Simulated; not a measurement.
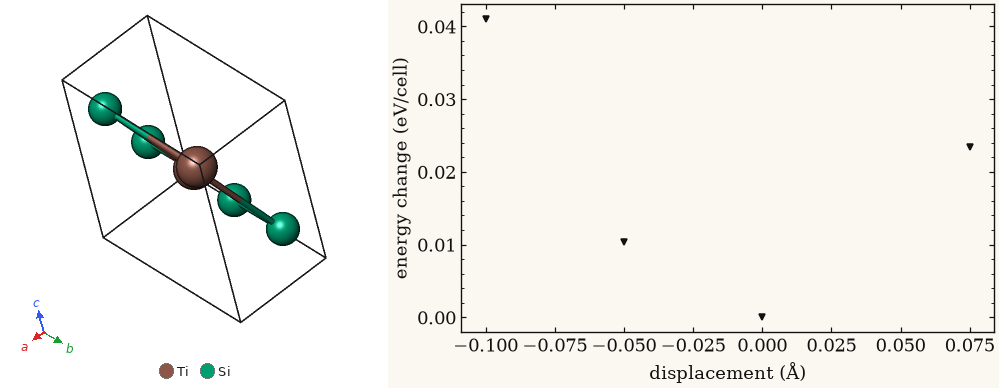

How it was computed, with an electronic-structure code: one atom of a crystal moved along a line, all else fixed, by plane-wave density functional theory with PAW datasets, free energies less that of the undisturbed cell; scalar-relativistic. Level: PBE, no spin polarisation.

wave cutoff 420 eV; k mesh 14×14×14; occupations Gaussian; smearing width 0.15 eV; k shift (0, 0, 0) (mesh steps); start relaxed; moved atom 3; direction (−0.4743, 0.2492, −0.8444) (Cartesian unit vector).

The given structure:
```xyz
6
Lattice="0.0000 4.1352 4.2796 2.4039 0.0000 4.2796 2.4039 4.1352 0.0000" Properties=species:S:1:pos:R:3 pbc="T T T"
Ti    3.6058    6.2028    6.4194
Ti    2.4039    4.1352    4.2796
Si    1.2019    0.7181    2.1398
Si    1.2019    3.4171    2.1398
Si    2.4039    1.3495    4.2796
Si    2.4039    6.9208    4.2796
```

Caption: Energy change against displacement for TiSi₂, space group Fddd (No. 70). The cell is drawn beside the plot.

The energy rises on both sides of the starting structure, which is therefore the lowest of these points. The energy change is 0.0410 eV/cell at displacement −0.100 Å and 0.0234 eV/cell at 0.075 Å; the lowest computed point is at displacement 0.000 Å (0.0000 eV/cell).

Timing: 4 of the runs behind this (PBE single point; inputs of 6 atoms) took 15 s to 1.9 min of wall time each, on one thread of AMD EPYC 9R45 (Zen 5). Launch command: `dft run input.yaml --threads 1 --pin off --max-ram 2560MiB --backend cpu --events-out ev --progress --plain --runs-dir out`. The hosts were shared, and the program was a development build.
